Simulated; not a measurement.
CoO: single-point calculation

System: CoO (R3m, 4 atoms in the cell).
Method: DFT PBEsol, scalar-relativistic, plane waves, PAW, spin-polarised.

The structure derives from a Materials Project entry. Figures and captions count atoms from 1; the log counts them from 0 in places.

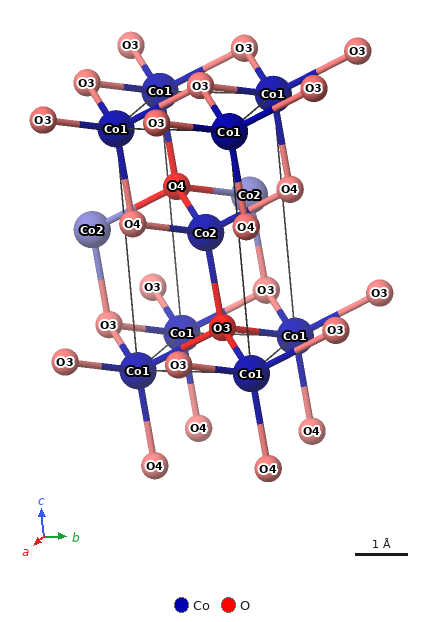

*The input geometry (ball-and-stick view of the reduced cell, seen slightly off an axis; neighbours outside the cell are drawn fainter; atoms are numbered from 1 in the order of the input). An atom can appear more than once, as a periodic image.*

Near neighbours in the periodic cell (some may lie outside the picture): Co has 4 O at 1.91 to 1.96 Å; O has 4 Co at 1.91 to 1.96 Å.

### Summary

```json
{"quantity": "outcome", "value": "converged"}
{"quantity": "space group (tolerance 0.01 Å)", "value": "R3m (160)"}
{"quantity": "electrons treated", "value": "46"}
{"quantity": "free energy", "value": "−11305.1778 eV"}
{"quantity": "Fermi energy", "value": "11.192 eV"}
{"quantity": "gap on the k-point mesh", "value": "none (metallic)"}
{"quantity": "net moment of the cell", "value": "0.00 μB"}
{"quantity": "integrated absolute moment", "value": "4.82 μB"}
{"quantity": "pressure", "value": "−9.83 GPa"}
{"quantity": "largest force (length of the vector)", "value": "0.109 eV/Å"}
{"quantity": "hardware", "value": "1 thread of Intel Xeon @ 2.70GHz, 189 GiB of memory available, shared host"}
{"quantity": "wall time", "value": "5 min"}
{"quantity": "peak memory", "value": "1.6 GiB"}
```

### Notes

The cell is under a tension of 9.8 GPa at this level, so it is not at its volume of zero pressure.

### Input file
```yaml
crystal:
  lattice:
    - [1.6022198417, 0.9250420569, 5.1329417806]
    - [-1.6022198417, 0.9250420569, 5.1329417806]
    - [0.0, -1.8500841138, 5.1329417806]
  atoms:
    - { symbol: Co, position: [0.99948773, 0.99948773, 0.99948773], spin: 2.21 }
    - { symbol: Co, position: [0.49949059, 0.49949059, 0.49949059], spin: -2.21 }
    - { symbol: O, position: [0.37549553, 0.37549553, 0.37549553], spin: 0.16 }
    - { symbol: O, position: [0.8755255, 0.8755255, 0.8755255], spin: -0.16 }
basis:
  ecutwfc: 420
kpoints:
  mp_grid: { grid: [18, 18, 18] }
hamiltonian:
  xc: pbesol
scf:
  occupations: { method: gaussian, width: 0.1 }
output:
  forces: true
  stress: true
  eigenvalues: true
  populations: true
  write_density: true
  write_potential: true
  elf: true
  volumetric_format: npy
magnetization:
  spin_polarized: true
```

Launched with:
```bash
dft run input.yaml --threads 1 --pin off --max-ram 2560MiB --backend cpu --events-out ev --progress --plain --runs-dir out
```

### The program's output
```
basis.fft_grid_basis auto: the FFT boxes are laid along the combinations [[1, -1, 0], [0, 1, 0], [0, -1, 1]] of the cell's own vectors, 3.204, 5.456 and 3.204 Å long. The dense box has 24×40×24 points. Along the cell's own vectors, as sized, it would have 40×40×40, 2.78 times as many. Of the 6 symmetry operations that the crystal satisfies within crystal.symmetry.tolerance (time reversal apart; of a slab, those that keep its plane) the dense box along the cell's own vectors carries 6, and the one as laid loses 4 of those. basis.fft_grid_basis: typed keeps the cell's own vectors: state it where this run's energies or levels are differenced outside the engine with another run's, or held beside a run that keeps those vectors. Those combinations have planes normal to reciprocal vector 3, as the cell's own vectors have. Each planar average written beside output.write_density, output.write_potential has a row for each plane of the box: 24. The volumetric files lie along those combinations, not along the cell's own vectors: a cube or XSF file states them, and fields.json those of NumPy files.
Engine: dft, x86_64-unknown-linux-gnu
Pseudopotentials: kind: paw
Pseudopotential: Co, paw, valence charge 17, recommended cutoff 420 eV (normal), Co.paw
Pseudopotential: O, paw, valence charge 6, recommended cutoff 420 eV (normal), O.paw
Functional definition: PBEsol
  exchange = pbesol_x
  correlation = pbesol_c
Crystal: 4 atoms, lattice volume = 45.646 Å³
Basis set: ecut = 420 eV, 911 PW (Γ), FFT grids on a1−a2, a2, −a2+a3, exchange–correlation on 48×80×48 points (8 copies of the dense FFT grid, shifted against one another)
Bands: 31, of which v1, the nominal top of the filled ones, is band 23 counted from 1 (22 counted from 0)
Symmetry: 6 space group operations
Space group: R3m (ITA 160), of the structure as read, at distance tolerance 3.6e-5 Å
Magnetic group: BNS 160.65 (UNI 1295), of the structure as read, at distance tolerance 3.6e-5 Å
k-points: 580 of 5832 (time reversal used)
Non-local potential: Co, projectors of the file, l = 0: 3, l = 1: 2, l = 2: 3, l = 3: 1
Non-local potential: O, projectors of the file, l = 0: 2, l = 1: 2, l = 2: 1
PAW form: soft (Blöchl's): semilocal exchange-correlation on the pseudo side does not see the compensation charge
PAW frozen core: Co, regenerated for the run's functional, and the local potential with it (the file was generated under x = pbe(κ = 0.804, μ = 0.2195149727645171), c = pbe(β = 0.06672455060314922))
PAW frozen core: O, regenerated for the run's functional, and the local potential with it (the file was generated under x = pbe(κ = 0.804, μ = 0.2195149727645171), c = pbe(β = 0.06672455060314922))
PAW one-centre angular grid: Co, 590 points (default); XC on 64 Gauss nodes
PAW one-centre angular grid: O, 110 points (default); XC on 64 Gauss nodes
Initial density: superposition of atomic densities (chi_scale 0.1, normalization cell, long waves kept (reshape's long-wave potential 0.00 eV rms))
Starting moments: Σ|m| = 4.74 μB on 4 of 4 sites
Starting magnetic order: compensated ferrimagnet; no operation exchanges its spin sublattices
Initial wavefunctions: pseudopotential atomic-orbital guess
Functional: x = pbesol(κ = 0.804, μ = 0.12345679012345678), c = pbesol(β = 0.046)
SCF iter   1: F=—  HF=-11302.167497 eV  |F-HF|=—  |Δ(HF+E_count)|=         —  Δρ=1.08e-1 (↑1.08e-1 ↓1.08e-1)  dr2=1.51e1  dr2_m=4.61e-1  M=-0.000 μB ∫|m|=3.605 μB  β_m=0.30  ethr=3.10e-3  ⟨swp⟩=5.2  Hψ=130793  notcnv=0  defer=739
Mixer restart at iter 1: flushing history
preconditioner: auto → Kerker (q_TF=auto, 2.732 Å⁻¹)  [metal: Δε(μ)=0.001 eV  Ē_g=10.461 eV  σ=0.100 eV  W_gap=0.00  n_scr=16 (ndim 8)  ℏωp=30.1 eV  f_vac=0.000  D(μ)=5.72/eV (n_scr^D=90)]
spin=Collinear: Kerker preconditioning applied to the charge; magnetization (m = ρ↑ − ρ↓) channel mixes plain (no charge-response kernel on spin).
SCF iter   2: F=—  HF=-11302.559861 eV  |F-HF|=—  |Δ(HF+E_count)|=   3.92e-1  Δρ=4.39e-2 (↑4.38e-2 ↓4.39e-2)  dr2=2.90e0  dr2_m=1.04e-1  M=-0.000 μB ∫|m|=3.883 μB  β_m=0.39  ethr=3.10e-3  ⟨swp⟩=3.0  Hψ=84011  notcnv=0  defer=2906
SCF iter   3: F=—  HF=-11303.831721 eV  |F-HF|=—  |Δ(HF+E_count)|=    1.27e0  Δρ=2.36e-2 (↑2.36e-2 ↓2.36e-2)  dr2=4.23e-1  dr2_m=9.00e-2  M=-0.000 μB ∫|m|=4.271 μB  β_m=0.61  ethr=3.10e-3  ⟨swp⟩=2.2  Hψ=57651  notcnv=0  defer=2900
SCF iter   4: F=—  HF=-11304.787153 eV  |F-HF|=—  |Δ(HF+E_count)|=   9.55e-1  Δρ=2.30e-2 (↑2.30e-2 ↓2.30e-2)  dr2=2.36e-1  dr2_m=1.38e-1  M=-0.000 μB ∫|m|=4.566 μB  β_m=0.58  ethr=9.20e-4  ⟨swp⟩=2.8  Hψ=63931  notcnv=0  defer=3042
SCF iter   5: F=—  HF=-11305.134335 eV  |F-HF|=—  |Δ(HF+E_count)|=   3.47e-1  Δρ=7.89e-3 (↑7.81e-3 ↓7.89e-3)  dr2=3.38e-2  dr2_m=1.61e-2  M=-0.000 μB ∫|m|=4.748 μB  β_m=0.82  ethr=5.13e-4  ⟨swp⟩=2.0  Hψ=59622  notcnv=0  defer=3042
SCF iter   6: F=—  HF=-11305.174678 eV  |F-HF|=—  |Δ(HF+E_count)|=   4.03e-2  Δρ=4.15e-3 (↑3.90e-3 ↓4.15e-3)  dr2=9.75e-3  dr2_m=2.89e-3  M=-0.001 μB ∫|m|=4.844 μB  β_m=0.91  ethr=7.34e-5  ⟨swp⟩=2.0  Hψ=77990  notcnv=0  defer=3224
SCF iter   7: F=—  HF=-11305.177204 eV  |F-HF|=—  |Δ(HF+E_count)|=   2.53e-3  Δρ=1.42e-3 (↑1.42e-3 ↓8.01e-4)  dr2=1.16e-3  dr2_m=1.41e-4  M=0.002 μB ∫|m|=4.829 μB  β_m=0.95  ethr=2.12e-5  ⟨swp⟩=2.1  Hψ=48440  notcnv=0  defer=3224
SCF iter   8: F=—  HF=-11305.178063 eV  |F-HF|=—  |Δ(HF+E_count)|=   8.59e-4  Δρ=1.53e-3 (↑1.10e-3 ↓1.53e-3)  dr2=1.76e-3  dr2_m=2.93e-5  M=-0.002 μB ∫|m|=4.824 μB  β_m=0.72  ethr=2.51e-6  ⟨swp⟩=2.0  Hψ=63669  notcnv=0  defer=3224
SCF iter   9: F=—  HF=-11305.177859 eV  |F-HF|=—  |Δ(HF+E_count)|=   2.03e-4  Δρ=2.99e-4 (↑2.99e-4 ↓2.07e-4)  dr2=3.21e-5  dr2_m=1.17e-5  M=0.000 μB ∫|m|=4.823 μB  β_m=0.86  ethr=2.51e-6  ⟨swp⟩=2.7  Hψ=62149  notcnv=0  defer=3224
SCF iter  10: F=—  HF=-11305.177836 eV  |F-HF|=—  |Δ(HF+E_count)|=   2.34e-5  Δρ=7.34e-5 (↑7.34e-5 ↓6.73e-5)  dr2=7.12e-6  dr2_m=2.94e-7  M=-0.000 μB ∫|m|=4.823 μB  β_m=0.89  ethr=6.99e-8  ⟨swp⟩=2.0  Hψ=60583  notcnv=0  defer=3224
SCF iter  11: F=—  HF=-11305.177839 eV  |F-HF|=—  |Δ(HF+E_count)|=   2.99e-6  Δρ=4.01e-5 (↑4.01e-5 ↓3.97e-5)  dr2=2.03e-6  dr2_m=1.59e-8  M=-0.000 μB ∫|m|=4.823 μB  β_m=0.80  ethr=1.55e-8  ⟨swp⟩=2.3  Hψ=50959  notcnv=0  defer=3224
SCF iter  12: F=—  HF=-11305.177839 eV  |F-HF|=—  |Δ(HF+E_count)|=   3.25e-7  Δρ=1.36e-5 (↑1.17e-5 ↓1.36e-5)  dr2=1.16e-7  dr2_m=1.18e-8  M=-0.000 μB ∫|m|=4.823 μB  β_m=0.80  ethr=4.41e-9  ⟨swp⟩=2.1  Hψ=54032  notcnv=0  defer=3224
SCF iter  13: F=—  HF=-11305.177839 eV  |F-HF|=—  |Δ(HF+E_count)|=   3.86e-8  Δρ=1.27e-5 (↑9.08e-6 ↓1.27e-5)  dr2=1.23e-7  dr2_m=9.25e-9  M=-0.000 μB ∫|m|=4.823 μB  β_m=0.90  ethr=2.53e-10  ⟨swp⟩=2.1  Hψ=54751  notcnv=0  defer=3224
SCF iter  14: F=—  HF=-11305.177839 eV  |F-HF|=—  |Δ(HF+E_count)|=   1.74e-8  Δρ=5.05e-6 (↑4.50e-6 ↓5.05e-6)  dr2=3.52e-8  dr2_m=4.89e-10  M=-0.000 μB ∫|m|=4.823 μB  β_m=0.90  ethr=2.53e-10  ⟨swp⟩=1.6  Hψ=41209  notcnv=0  defer=3224
SCF iter  15: F=-11305.177839 eV  HF=-11305.177839 eV  |F-HF|=9.41e-9  |Δ(HF+E_count)|=   2.63e-9  Δρ=3.24e-6 (↑3.24e-6 ↓2.69e-6)  dr2=1.16e-8  dr2_m=6.73e-10  M=-0.000 μB ∫|m|=4.823 μB  ethr=7.65e-11  ⟨swp⟩=11.7  Hψ=227602  notcnv=0
SCF 1 converged in 15 iterations: F = -11305.177839 eV  dr2 = 1.16e-8
  greatest PAW one-centre occupation: 1.003 electrons in one spin orbital (limit 2), on the Co atom at site 1 (counted from 0), in its partial waves of l = 1
```

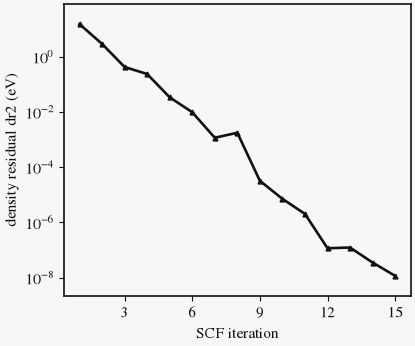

*Convergence of the self-consistent field: density residual dr2 against the SCF iteration.*

The residual falls almost steadily, with no more than small rises.

```
SCF converged after 15 iterations
Magnetization: -0.0001 μB (22.9999 up, 23.0001 down)
Absolute magnetization: 4.8226 μB (∫|ρ↑−ρ↓|, with the PAW one-centre terms)
Spin contamination: 2.3619 ħ² per cell (⟨S²⟩ above its minimum at these occupations)
Per-site moments (μB) at R_I (Å): [(2.0173301572275966, 0.7874100006093925), (-2.0177970569151156, 0.7876185372767301), (0.15107246175490913, 0.7876185372767301), (-0.15100107540344762, 0.7874100006093925)]
Free energy (F): -11305.177839 eV
Harris-Foulkes:  -11305.177839 eV  (|F-HF|=9.41e-9)
Internal energy: -11305.169632 eV  (E = F + TS)
E sigma→0 (E₀):  -11305.173735 eV
Entropy (-TS):   -0.008207 eV (-2.052 meV/atom)
Fermi energy:    11.191961 eV
--- Per-component energies (eV) ---
  E_band       = -739.249932
  E_kinetic    = 1236.579986
  E_local      = -7741.970410  (includes V_loc(G=0)·N_el)
  E_nonlocal   = 1027.115619
  E_hartree    = 3187.546213
  E_xc         = -452.461665
  E_vxc        = -584.454370  (∫ρ·V_xc dr)
  E_paw        = -3275.022112  (= ΣΔE_a)
  E_vpaw       = -1051.617929  (= ΣTr[D̂ρ^β])
  E_aug_tail   = 0.005152  (compensation charges beyond the density's cutoff)
  E_ewald      = -5287.409829
  E_core_change = 0.447414  (= ΣΔE_core)
  E_smearing   = -0.008207  (= −TS)
  E_closure    = -0.000000  (closes the sum)
  Σ components = -11305.177839   (vs F -11305.177839, Δ=0.00e0)
--- Forces (eV/Å), atoms counted from 1 ---
  atom   1  Co     0.00000000    -0.00000000    -0.10394179
  atom   2  Co     0.00000000    -0.00000000    -0.10698035
  atom   3  O      0.00000000     0.00000000     0.10877114
  atom   4  O      0.00000000     0.00000000     0.10214583
  max |Σ_I F_I| component: 5.17e-6 eV/Å
--- Stress (GPa, compression-positive) ---
       -9.247761       0.000000       0.000000
        0.000000      -9.247761       0.000000
        0.000000       0.000000     -11.006298
  P = ⅓ Tr σ = -9.8339 GPa (-98.339 kbar)
--- Band table (eV; the first three rows and the last of 1160) ---
  k-point 0 ↑: bands = ["-85.1473", "-82.5814", "-48.7393", "-48.4810", "-48.4810", "-46.2089", "-45.9819", "-45.9819", "-8.9059", "-8.1639", "4.0543", "5.0277", "5.0277", "5.1306", "5.9135", "5.9135", "8.9994", "8.9994", "9.3412", "10.2354", "10.2354", "10.9742", "10.9742", "11.1681", "12.7551", "13.0567", "13.0567", "16.6722", "18.4044", "24.4421", "24.4421"]
  k-point 1 ↑: bands = ["-85.1472", "-82.5814", "-48.7393", "-48.4815", "-48.4811", "-46.2089", "-45.9824", "-45.9820", "-8.8890", "-8.1570", "4.0843", "4.9864", "5.0389", "5.1393", "5.8670", "5.9200", "8.9856", "8.9960", "9.3191", "10.2150", "10.2208", "10.8905", "10.9728", "11.3422", "12.7296", "13.0249", "13.0362", "16.7954", "18.4143", "24.1176", "24.4635"]
  k-point 2 ↑: bands = ["-85.1471", "-82.5812", "-48.7391", "-48.4828", "-48.4815", "-46.2087", "-45.9840", "-45.9824", "-8.8399", "-8.1375", "4.1714", "4.8720", "5.0713", "5.1640", "5.7413", "5.9381", "8.9355", "8.9871", "9.2611", "10.1630", "10.1816", "10.7732", "10.9657", "11.6987", "12.6697", "12.9397", "12.9757", "17.1382", "18.4446", "23.4069", "24.1790"]
  k-point 579 ↓: bands = ["-85.1471", "-82.5819", "-48.7391", "-48.4808", "-48.4808", "-46.2097", "-45.9823", "-45.9823", "-8.6739", "-8.4097", "4.2226", "4.6085", "5.0737", "5.0737", "5.9094", "5.9094", "8.8979", "8.8979", "9.8213", "10.0132", "10.0132", "11.2782", "11.2782", "11.9453", "13.0254", "13.0254", "13.6055", "14.0037", "21.4067", "21.6142", "24.8725"]
--- Löwdin populations: 4 sites ---
  site symbol       q [e]    m [muB]
     0     Co     15.9815     2.1600
     1     Co     15.9816    -2.1603
     2      O      6.8583     0.2144
     3      O      6.8583    -0.2143
  spilling = 0.006965 (of n_electrons = 46.000000)
```

### File populations.tsv
```
# site	symbol	l	j	q_up	q_dn
# orbitals = lowdin
# n_electrons = 46.000000
# spilling = 0.006965
0	Co	0_3S	-	0.996291	0.996529
0	Co	0_4S	-	0.241469	0.232145
0	Co	1_3P	-	2.998822	2.998010
0	Co	2_3D	-	4.834135	2.684064
1	Co	0_3S	-	0.996532	0.996294
1	Co	0_4S	-	0.232163	0.241474
1	Co	1_3P	-	2.998011	2.998823
1	Co	2_3D	-	2.683949	4.834324
2	O	0_2S	-	0.918129	0.896687
2	O	1_2P	-	2.618236	2.425245
3	O	0_2S	-	0.896701	0.918110
3	O	1_2P	-	2.425283	2.618187
```

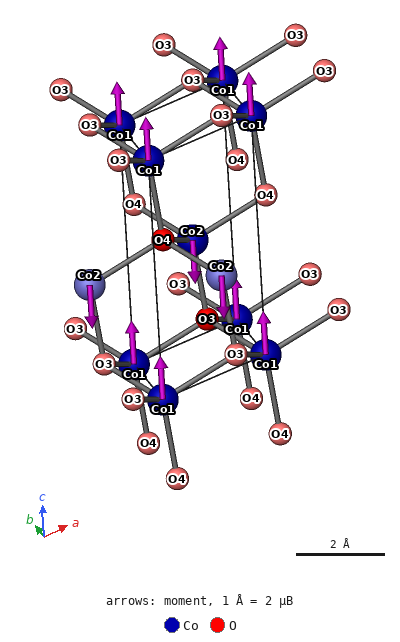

*Magnetic moments of the sites as pink arrows (ball-and-stick view of the reduced cell, seen slightly off an axis; neighbours outside the cell are drawn fainter; atoms are numbered from 1 in the order of the input); small moments hardly show. The run is collinear, so the axis drawn is arbitrary.*

Site moments: Co2 (−2.02 μB); Co1 (2.02 μB); O3 (0.15 μB); O4 (−0.15 μB). They are counted near the atoms and needn't add up to the moment of the cell.

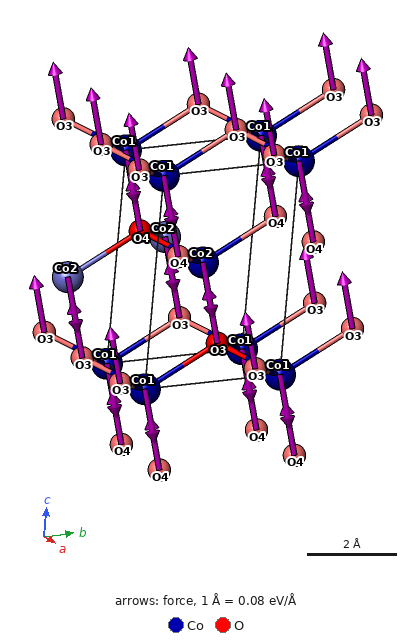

*Forces on the atoms as pink arrows (ball-and-stick view of the reduced cell, seen slightly off an axis; neighbours outside the cell are drawn fainter; atoms are numbered from 1 in the order of the input).*

The largest act on O3 (0.11 eV/Å); Co2 (0.11 eV/Å); Co1 (0.10 eV/Å); O4 (0.10 eV/Å). The geometry is not a stationary point of this energy.

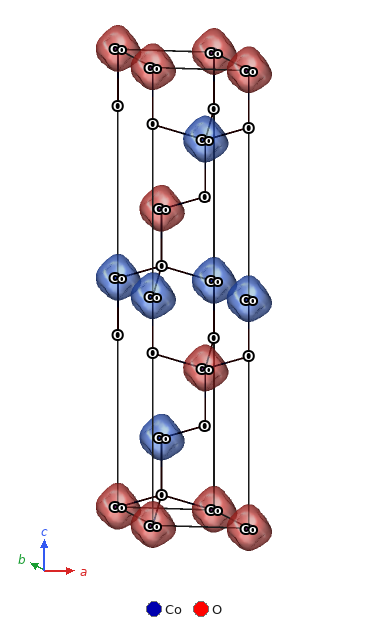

*Isosurfaces of the spin density at +0.3 (red) and −0.3 e/Å³ (blue), seen slightly off an axis. Sticks mark near contacts. The outline is the cell set on symmetry axes of the magnetic structure.*

The cell of the calculation (4 atoms) carries 0.0 μB net. In a PAW calculation such maps are meaningful between the atoms, not at the nuclei.

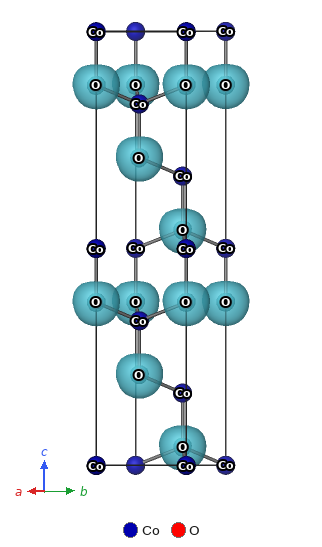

*Isosurface of the ELF at 0.65 (cyan), seen at an oblique angle. Core shells and regions of very low density are left out. Sticks mark near contacts. The outline is the cell set on symmetry axes of the magnetic structure.*

Profiles from the grid: Co–O (1.91 Å): the ELF is about 0.20 at the midpoint; a polar contact without a shared pair, in a metal. Co–O (1.96 Å): the ELF is about 0.15 at the midpoint (no shared pair; the contact is polar).
